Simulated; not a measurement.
## Geometry relaxation of TaC (part 4 of 4)

TaC (14 atoms in the cell); DFT PBE, scalar-relativistic, plane waves, PAW, spin-polarised; cutoff 420 eV, 1×1×1 k-mesh, Gaussian smearing of 0.05 eV, collinear spins. The structure derives from an entry of the Crystallography Open Database. It belongs to a series of runs on one base structure; here: cluster of 14 atoms cut as a sphere about point 0.22 0.01 0.23, atoms shaken.

Geometry of the input (Å; fractional positions):
```
13.0000  0.0000  0.0000
0.0000  13.3000  0.0000
0.0000  0.0000  11.3000
Ta 0.4897  0.5022  0.4110
C  0.3122  0.5015  0.4037
C  0.6752  0.4992  0.3925
Ta 0.5038  0.3187  0.5917
Ta 0.5015  0.6808  0.5893
C  0.6839  0.3362  0.5887
C  0.6810  0.6620  0.5960
Ta 0.3351  0.4984  0.5926
Ta 0.6689  0.4934  0.6134
C  0.5055  0.4998  0.6042
Ta 0.6853  0.3375  0.3970
Ta 0.6815  0.6764  0.3748
C  0.4996  0.3322  0.4110
C  0.4946  0.6550  0.4010
```

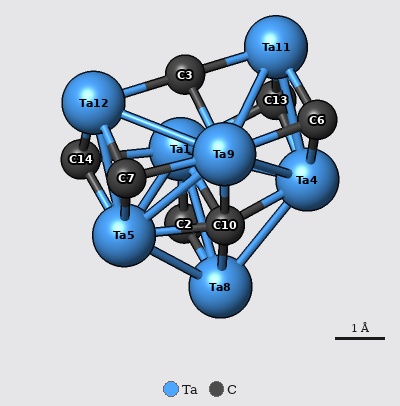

Figure 1. The geometry at step 6 of the log (ball-and-stick view of the molecule without its box, seen at a tilt; atoms are numbered from 1 in the order of the input).

## What the program printed, continued
```
--- Band table (eV) ---
  k-point 0 ↑: bands = ["-70.0861", "-70.0529", "-69.8516", "-69.8459", "-69.7723", "-69.7717", "-69.5498", "-37.2543", "-37.0726", "-36.9759", "-36.8248", "-36.7658", "-36.7599", "-36.6359", "-36.6308", "-36.5056", "-36.4871", "-36.4534", "-36.3981", "-36.3689", "-36.3640", "-36.2920", "-36.2712", "-36.2414", "-36.2151", "-36.1995", "-36.0703", "-35.9026", "-13.5131", "-12.7044", "-11.9720", "-11.7916", "-11.7610", "-11.1144", "-10.8957", "-7.1697", "-6.9345", "-6.8613", "-6.4759", "-5.8408", "-5.6388", "-5.4659", "-5.3878", "-5.0990", "-5.0542", "-4.9265", "-4.6366", "-4.5380", "-4.4097", "-4.2971", "-3.9926", "-3.9758", "-3.9133", "-3.5927", "-3.4938", "-3.4886", "-2.4922", "-2.3959", "-2.1479", "-1.5216", "-1.2844", "-1.2734", "-1.1725", "-1.1721", "-0.9531", "-0.7139", "-0.5721", "-0.5190", "-0.3449", "-0.2210", "-0.1856", "-0.0049", "0.0709", "0.1633", "0.2852", "0.4103", "0.6072", "0.9357", "1.3289", "1.3812"]
  k-point 0 ↓: bands = ["-70.0602", "-70.0275", "-69.8451", "-69.8393", "-69.7064", "-69.7058", "-69.5508", "-37.1971", "-37.0337", "-36.9200", "-36.7760", "-36.7371", "-36.6960", "-36.6067", "-36.5730", "-36.4731", "-36.4187", "-36.4119", "-36.3637", "-36.3023", "-36.2933", "-36.2496", "-36.2293", "-36.2103", "-36.1919", "-36.1856", "-36.0663", "-35.9038", "-13.5075", "-12.7068", "-11.9808", "-11.8037", "-11.7665", "-11.1261", "-10.8943", "-7.1276", "-6.9224", "-6.8517", "-6.4110", "-5.8119", "-5.6149", "-5.4543", "-5.3664", "-5.0857", "-5.0468", "-4.9065", "-4.6274", "-4.5279", "-4.3943", "-4.2800", "-3.9832", "-3.9589", "-3.8819", "-3.5725", "-3.4816", "-3.4746", "-2.4778", "-2.3730", "-2.1011", "-1.2434", "-1.1516", "-1.0965", "-0.9069", "-0.7689", "-0.6388", "-0.5686", "-0.4718", "-0.3467", "-0.2577", "-0.1233", "-0.1201", "0.0909", "0.1677", "0.2808", "0.3044", "0.4792", "0.7521", "1.0136", "1.3963", "1.4590"]
--- Relaxed structure (11 steps of the walk, 10 accepted, 0 SCFs on fresh bases) ---
  F+E_penalty+E_count = -71263.09201679 eV   max|allowed force component| = 6.505e-3 eV/Å
  atoms:
    - { symbol: Ta, position: [0.488102458396732, 0.49837175142290613, 0.4076333803399214] }
    - { symbol: C, position: [0.33651705196764203, 0.497610267052891, 0.44427774702127476] }
    - { symbol: C, position: [0.6765936198124926, 0.4997786239881957, 0.4074926916318102] }
    - { symbol: Ta, position: [0.5048699970422352, 0.3456796892872535, 0.5707510127932056] }
    - { symbol: Ta, position: [0.5024625089429425, 0.653713556994515, 0.5675410100143218] }
    - { symbol: C, position: [0.6605492785708831, 0.33912307939543845, 0.5811126018853945] }
    - { symbol: C, position: [0.6580096916979367, 0.6627575942642396, 0.5777619423852745] }
    - { symbol: Ta, position: [0.34211688915476124, 0.49877814697926065, 0.6101719554430599] }
    - { symbol: Ta, position: [0.6564750258108727, 0.5010009821875158, 0.5912311431537874] }
    - { symbol: C, position: [0.5001492567256792, 0.5000129101604939, 0.6147584937287104] }
    - { symbol: Ta, position: [0.6736472475482482, 0.3467444686610378, 0.4071081535813276] }
    - { symbol: Ta, position: [0.6712586100952584, 0.6527198579312148, 0.40394138487173975] }
    - { symbol: C, position: [0.5248016286518142, 0.3357876755999643, 0.3932717913620955] }
    - { symbol: C, position: [0.5222675101825024, 0.6612543385750735, 0.3898790741880769] }
--- Löwdin populations: 14 sites ---
  site symbol       q [e]    m [muB]
     0     Ta     11.9949     0.0142
     1      C      4.5606     0.0064
     2      C      4.7455    -0.0302
     3     Ta     12.1370     0.0285
     4     Ta     12.1368     0.0287
     5      C      4.7221    -0.0132
     6      C      4.7220    -0.0132
     7     Ta     12.7385    -0.0013
     8     Ta     12.1183     0.2443
     9      C      4.6471     0.0013
    10     Ta     12.1935     0.3412
    11     Ta     12.1935     0.3407
    12      C      4.7036    -0.0125
    13      C      4.7036    -0.0126
  spilling = 0.005741 (of n_electrons = 119.000000)
```

## File populations.tsv
```
# site	symbol	l	j	q_up	q_dn
# orbitals = lowdin
# n_electrons = 119.000000
# spilling = 0.005741
0	Ta	0_5S	-	0.978510	0.978174
0	Ta	0_6S	-	0.280902	0.267062
0	Ta	1_5P	-	2.985316	2.985214
0	Ta	2_5D	-	1.759814	1.759870
1	C	0_2S	-	0.760764	0.755932
1	C	1_2P	-	1.522728	1.521130
2	C	0_2S	-	0.692761	0.678918
2	C	1_2P	-	1.664864	1.708919
3	Ta	0_5S	-	0.979880	0.979904
3	Ta	0_6S	-	0.296682	0.285454
3	Ta	1_5P	-	2.975571	2.975594
3	Ta	2_5D	-	1.830606	1.813328
4	Ta	0_5S	-	0.979880	0.979904
4	Ta	0_6S	-	0.296786	0.285372
4	Ta	1_5P	-	2.975570	2.975593
4	Ta	2_5D	-	1.830521	1.813172
5	C	0_2S	-	0.721035	0.722081
5	C	1_2P	-	1.633393	1.645554
6	C	0_2S	-	0.721034	0.722082
6	C	1_2P	-	1.633382	1.645500
7	Ta	0_5S	-	0.981996	0.982056
7	Ta	0_6S	-	0.542028	0.542752
7	Ta	1_5P	-	2.969690	2.969744
7	Ta	2_5D	-	1.874903	1.875377
8	Ta	0_5S	-	0.980836	0.979247
8	Ta	0_6S	-	0.336541	0.257906
8	Ta	1_5P	-	2.981960	2.981479
8	Ta	2_5D	-	1.881954	1.718364
9	C	0_2S	-	0.651431	0.650494
9	C	1_2P	-	1.672737	1.672422
10	Ta	0_5S	-	0.979070	0.978913
10	Ta	0_6S	-	0.402013	0.264998
10	Ta	1_5P	-	2.965480	2.965832
10	Ta	2_5D	-	1.920809	1.716428
11	Ta	0_5S	-	0.979063	0.978910
11	Ta	0_6S	-	0.401705	0.265046
11	Ta	1_5P	-	2.965471	2.965824
11	Ta	2_5D	-	1.920872	1.716657
12	C	0_2S	-	0.731807	0.728516
12	C	1_2P	-	1.613720	1.629518
13	C	0_2S	-	0.731829	0.728540
13	C	1_2P	-	1.613674	1.629516
```

## Trajectory as extended XYZ (Å, eV, eV/Å), 7 of the 11 frames kept, from step=1 to step=11
```
14
Lattice="13.0000 0.0000 0.0000 0.0000 13.3000 0.0000 0.0000 0.0000 11.3000" Properties=species:S:1:pos:R:3:forces:R:3 step=1 energy=-71251.18729
Ta    6.3658    6.6790    4.6446   -1.3331  -1.1543  -0.3783
C     4.0587    6.6705    4.5620    3.3587  -0.1844   4.5934
C     8.7779    6.6393    4.4356    0.1837   0.1415   1.1078
Ta    6.5489    4.2389    6.6865    1.7825   3.5389  -3.3445
Ta    6.5192    9.0550    6.6585    2.4499  -4.0491  -3.5339
C     8.8910    4.4713    6.6519   -1.4422   0.4154  -2.5405
C     8.8526    8.8040    6.7342   -2.2643  -0.5542  -2.7906
Ta    4.3561    6.6288    6.6959    1.4854   0.0593  -3.1477
Ta    8.6958    6.5617    6.9318   -2.4903   1.2522  -4.1272
C     6.5717    6.6475    6.8276   -0.0605  -0.0723   0.0968
Ta    8.9088    4.4889    4.4861   -3.9223   3.3804   4.4446
Ta    8.8601    8.9963    4.2358   -3.7352  -4.8895   5.4971
C     6.4952    4.4183    4.6446    2.8788  -0.0892   2.0048
C     6.4299    8.7118    4.5313    3.1091   2.2053   2.1182
14
Lattice="13.0000 0.0000 0.0000 0.0000 13.3000 0.0000 0.0000 0.0000 11.3000" Properties=species:S:1:pos:R:3:forces:R:3 step=3 energy=-71260.66059
Ta    6.3112    6.6538    4.6097   -1.0972  -0.5745  -0.6110
C     4.2061    6.6597    4.7159    2.1055  -0.1388   1.2471
C     8.7707    6.6619    4.5033   -0.3336   0.3495   1.2971
Ta    6.6167    4.3949    6.6059    0.7533   2.2531  -0.2154
Ta    6.6123    8.8874    6.5620    0.6023  -2.2942  -0.3526
C     8.8164    4.4984    6.5736   -1.3668   0.2664  -0.4891
C     8.7536    8.7862    6.5775   -1.4091  -0.1326  -1.8747
Ta    4.4057    6.6300    6.6205    0.4327  -0.0174  -0.0224
Ta    8.6188    6.6235    6.7540   -0.5902   0.7841  -2.0028
C     6.5589    6.6516    6.8211   -0.2435   0.0327   0.0290
Ta    8.7506    4.5982    4.6134   -1.6849   0.8240   0.4483
Ta    8.6895    8.7730    4.5061   -1.5268  -2.3335   2.3954
C     6.6344    4.4243    4.6772    2.0663   0.1204  -0.2019
C     6.5865    8.7684    4.5862    2.2942   0.8619   0.3499
14
Lattice="13.0000 0.0000 0.0000 0.0000 13.3000 0.0000 0.0000 0.0000 11.3000" Properties=species:S:1:pos:R:3:forces:R:3 step=4 energy=-71262.40591
Ta    6.2976    6.6299    4.5752    1.0031  -0.0708   0.1272
C     4.3550    6.6363    4.8257   -0.3757  -0.0187  -0.0800
C     8.7325    6.6576    4.5904   -0.1245  -0.7124  -0.1869
Ta    6.6152    4.5877    6.5777    0.0161   0.3132  -0.2076
Ta    6.5781    8.7168    6.5683   -0.1065  -0.2330  -0.9381
C     8.6877    4.5380    6.5239   -0.2682   0.0911   1.1841
C     8.6285    8.7878    6.4651    0.0722   0.2432   2.3611
Ta    4.4251    6.6203    6.6919   -0.0053   0.0454   1.4000
Ta    8.5713    6.6769    6.6529    0.5615  -0.5826   0.2177
C     6.5327    6.6585    6.8347   -0.7196  -0.0890   0.7280
Ta    8.7040    4.6196    4.5924    0.3615  -0.2159  -0.6474
Ta    8.6792    8.6479    4.5771    0.5134   1.1179  -1.8091
C     6.7722    4.4462    4.6443   -0.2562  -0.3457  -1.2307
C     6.7527    8.7878    4.6069   -0.6729   0.4590  -0.9169
14
Lattice="13.0000 0.0000 0.0000 0.0000 13.3000 0.0000 0.0000 0.0000 11.3000" Properties=species:S:1:pos:R:3:forces:R:3 step=6 energy=-71263.06600
Ta    6.3476    6.6311    4.6064   -0.0631  -0.0442  -0.1779
C     4.3688    6.6179    5.0030    0.1308   0.0049   0.0704
C     8.7691    6.6471    4.5965    0.0701   0.0483   0.0409
Ta    6.5498    4.5932    6.4531    0.3600   0.1470   0.1301
Ta    6.5198    8.6968    6.4121    0.3533  -0.0504   0.1837
C     8.6005    4.5260    6.5733   -0.1490  -0.1460  -0.0796
C     8.5679    8.8026    6.5397   -0.1766   0.0684  -0.1724
Ta    4.4585    6.6285    6.8794   -0.1773   0.0108   0.0246
Ta    8.5504    6.6599    6.6746   -0.1847   0.0942  -0.0054
C     6.5183    6.6521    6.9225   -0.0156  -0.0520   0.0557
Ta    8.7568    4.6045    4.6028   -0.2409   0.0284   0.0840
Ta    8.7326    8.6934    4.5683   -0.3793  -0.1365   0.1684
C     6.8117    4.4396    4.4697    0.1764   0.1225  -0.1721
C     6.7798    8.8186    4.4248    0.2955  -0.0958  -0.1501
14
Lattice="13.0000 0.0000 0.0000 0.0000 13.3000 0.0000 0.0000 0.0000 11.3000" Properties=species:S:1:pos:R:3:forces:R:3 step=8 energy=-71263.08471 accepted=F
Ta    6.3639    6.6289    4.6175   -0.1969  -0.0048  -0.2375
C     4.3856    6.6181    5.0085    0.0293   0.0009   0.0637
C     8.7974    6.6469    4.5927   -0.0577   0.0032  -0.0067
Ta    6.5629    4.5966    6.4578    0.0275   0.0199  -0.0330
Ta    6.5314    8.6957    6.4208    0.0156  -0.0347  -0.0235
C     8.5872    4.5107    6.5680    0.0243  -0.0102  -0.0445
C     8.5530    8.8139    6.5304    0.0388   0.0153  -0.0401
Ta    4.4495    6.6339    6.8842   -0.0977  -0.0016   0.0378
Ta    8.5302    6.6629    6.6651    0.0749   0.0060   0.2931
C     6.5005    6.6499    6.9546    0.0008   0.0093   0.0031
Ta    8.7522    4.6103    4.5997   -0.0326  -0.0949  -0.0124
Ta    8.7214    8.6826    4.5646   -0.0345   0.0904  -0.0267
C     6.8146    4.4571    4.4508    0.1007   0.0476   0.0113
C     6.7818    8.8039    4.4115    0.1075  -0.0465   0.0154
14
Lattice="13.0000 0.0000 0.0000 0.0000 13.3000 0.0000 0.0000 0.0000 11.3000" Properties=species:S:1:pos:R:3:forces:R:3 step=9 energy=-71263.09151
Ta    6.3492    6.6284    4.6050   -0.0301   0.0003   0.0139
C     4.3766    6.6190    5.0159    0.0140  -0.0002  -0.0007
C     8.7877    6.6469    4.6021    0.0271   0.0009   0.0006
Ta    6.5640    4.5983    6.4527    0.0047  -0.0117  -0.0169
Ta    6.5329    8.6936    6.4159   -0.0065   0.0128  -0.0114
C     8.5897    4.5124    6.5678   -0.0097  -0.0143  -0.0121
C     8.5563    8.8132    6.5300   -0.0077   0.0095  -0.0056
Ta    4.4471    6.6328    6.8904    0.0078   0.0020   0.0056
Ta    8.5347    6.6632    6.6781    0.0043   0.0002   0.0134
C     6.5026    6.6502    6.9458   -0.0058  -0.0002   0.0022
Ta    8.7556    4.6090    4.6000    0.0052   0.0223   0.0165
Ta    8.7248    8.6839    4.5648    0.0100  -0.0223   0.0014
C     6.8214    4.4600    4.4484   -0.0062   0.0212  -0.0046
C     6.7888    8.8006    4.4094   -0.0071  -0.0205  -0.0026
14
Lattice="13.0000 0.0000 0.0000 0.0000 13.3000 0.0000 0.0000 0.0000 11.3000" Properties=species:S:1:pos:R:3:forces:R:3 step=11 energy=-71263.09202
Ta    6.3453    6.6283    4.6063    0.0012   0.0014   0.0039
C     4.3747    6.6182    5.0203    0.0010  -0.0005   0.0025
C     8.7957    6.6471    4.6047   -0.0003  -0.0004   0.0030
Ta    6.5633    4.5975    6.4495   -0.0028   0.0061  -0.0024
Ta    6.5320    8.6944    6.4132   -0.0037  -0.0065  -0.0020
C     8.5871    4.5103    6.5666    0.0000  -0.0035   0.0012
C     8.5541    8.8147    6.5287    0.0000   0.0026   0.0007
Ta    4.4475    6.6337    6.8949    0.0031   0.0001  -0.0031
Ta    8.5342    6.6633    6.6809   -0.0041   0.0006  -0.0030
C     6.5019    6.6502    6.9468   -0.0034  -0.0001  -0.0020
Ta    8.7574    4.6117    4.6003    0.0014   0.0006   0.0014
Ta    8.7264    8.6812    4.5645    0.0017  -0.0001   0.0012
C     6.8224    4.4660    4.4440    0.0027  -0.0046  -0.0008
C     6.7895    8.7947    4.4056    0.0032   0.0041  -0.0006
```

## Key numbers

```csv
quantity,value
outcome,converged
electrons treated,119
free energy,−71263.0920 eV
Fermi energy,−1.404 eV
gap on the k-point mesh,0.24 eV
net moment of the cell,1.00 μB
integrated absolute moment,1.28 μB
final volume,1953.77 Å³
largest force (length of the vector) at the end,0.008 eV/Å
hardware,"4 threads of Intel Xeon (Sapphire Rapids), 64 GiB of memory available, shared host"
wall time,2.6 min (CPU time 9.7 min)
peak memory,1.8 GiB
```

The program warns: starting moments were lost or changed; the exchange-correlation potential is rough where the density is thin. Spin–orbit coupling is left out, which matters for Ta.
